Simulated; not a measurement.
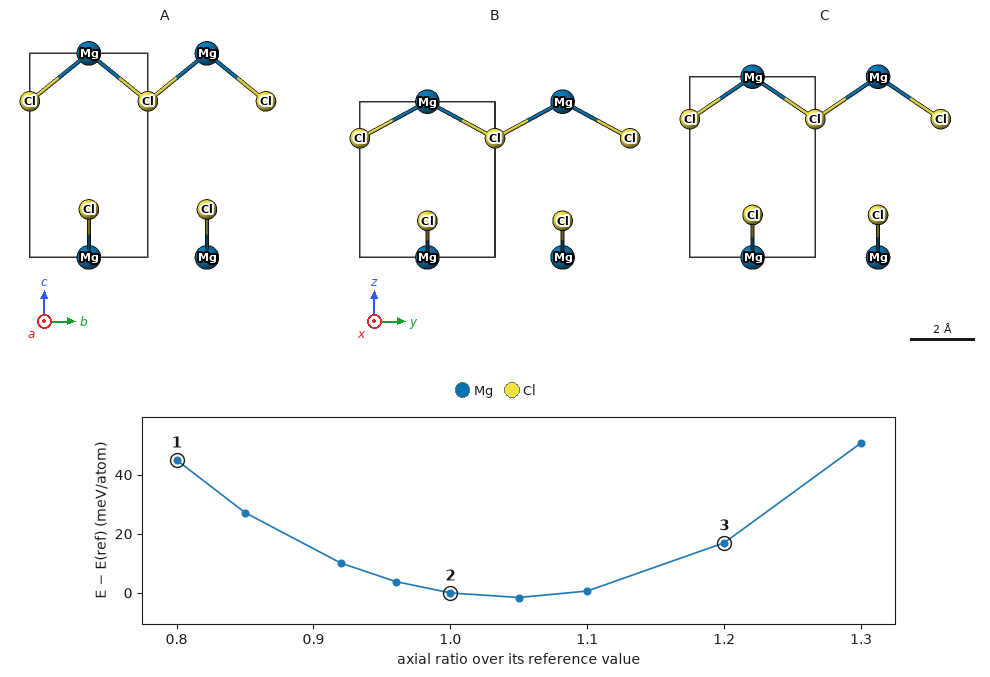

A scan of solid MgCl2 (P-4m2): the ratio of the cell's length along z to its lengths across, counted as 1 for the reference, is changed at fixed volume (a c/a path), with the atoms kept at their fractional coordinates. x, y and z are the Cartesian axes of the input. The frames are shuffled; the numbered points of the plot belong to them. A ball-and-stick model of the cell of the calculation, repeated 2 × 2 × 1 with one cell outlined, seen along the a axis.

The calculation used an electronic-structure code, DFT LDA, scalar-relativistic, plane waves, PAW. (plane-wave cutoff 420 eV; k-point mesh 6 × 6 × 6; occupations gaussian; smearing width 0.05 eV; no spin polarisation). Energies (free energies at the smearing named) are counted from the cell as listed in its source, which wasn't relaxed.

Q: Which frame belongs to which numbered point?

A: Point 1 is frame B (the relative ratio 0.80, 45.0 meV/atom); 2 is frame C (the relative ratio 1.00, 0.0 meV/atom); 3 is frame A (the relative ratio 1.20, 17.0 meV/atom). The lowest computed point lies at the relative ratio 1.05 (−1.5 meV/atom). At the ends of the scan the energy is 45.0 meV/atom (0.80) and 50.7 meV/atom (1.30). The unrelaxed reference is under a pressure of −2.4 GPa. The distortion keeps the space group P-4m2. At the relative ratio 1.30 the cell of the drawing goes a 3.933 → 3.604 Å, b 3.933 → 3.604 Å, c 5.664 → 6.747 Å.

Cost: 9 of the runs behind this (LDA single point; inputs of 3 atoms) needed 8 to 9 s of wall time each (median 8.7 s), on one thread (processor not recorded). The program was a development build.
